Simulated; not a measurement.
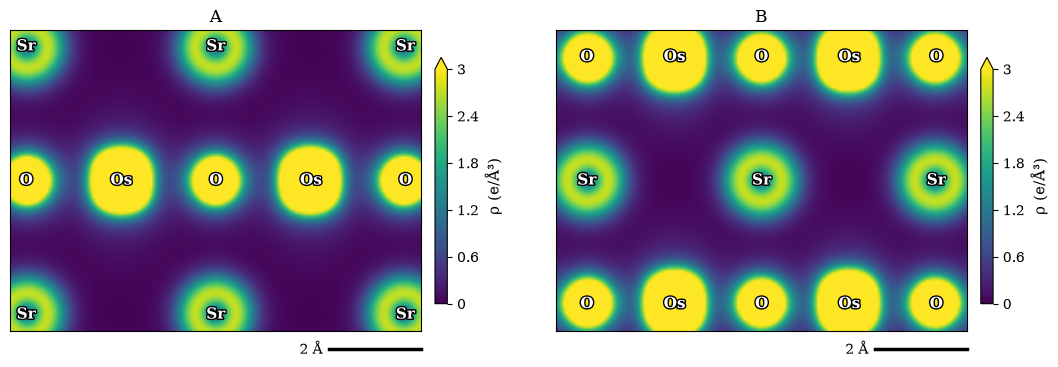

SrOsO$_{3}$. The valence electron density of two cells that differ in size, on the (011̄) plane of each (indices in the axes of the calculation cell), at one length scale and on one colour scale: A has 14.0 Å³ an atom and B 10.9.

Space group Pm-3m; a cell that goes back to a database of computed crystals (as listed there, or changed since), not necessarily the ambient phase.

All numbers below come from an electronic-structure code, DFT PBE, scalar-relativistic, plane waves, PAW.

The density is the valence pseudo-density of a PAW calculation; it isn't the true density close to the nuclei.

The larger cell:

```
Sr Os O
1.0
     4.12123    0.00000    0.00000
     0.00000    4.12123    0.00000
     0.00000    0.00000    4.12123
Sr Os O
1 1 3
Direct
  0.00000 0.00000 0.00000
  0.50000 0.50000 0.50000
  0.50000 0.50000 0.00000
  0.50000 0.00000 0.50000
  0.00000 0.50000 0.50000
```

The smaller cell: a = 3.797 Å, b = 3.797 Å, c = 3.797 Å, α = 90.00°, β = 90.00°, γ = 90.00°.

Q: What does the compression do to the bonding and the properties?

A: From the larger cell to the smaller, the shortest Sr–O contact goes from 2.91 to 2.68 Å, and the density at its midpoint from 0.1 to 0.17 e/Å³; Os–O goes from 2.06 to 1.90 Å, and the density at its midpoint from 0.7 to 1 e/Å³; the pressure goes from −15 to 36 GPa; the largest moment (Os) goes from 0.7 to 0.0 μB.

Of two timed runs behind this (PBE single point; inputs of 5 atoms), the shorter took 10 s of wall time and the longer 12 s, on one thread of Intel Xeon 6985P-C (Granite Rapids). Launch command: `dft run input.yaml --threads 1 --pin off --max-ram 2560MiB --backend cpu --events-out ev --progress --plain --runs-dir out`. The hosts were shared, and the program was a development build.
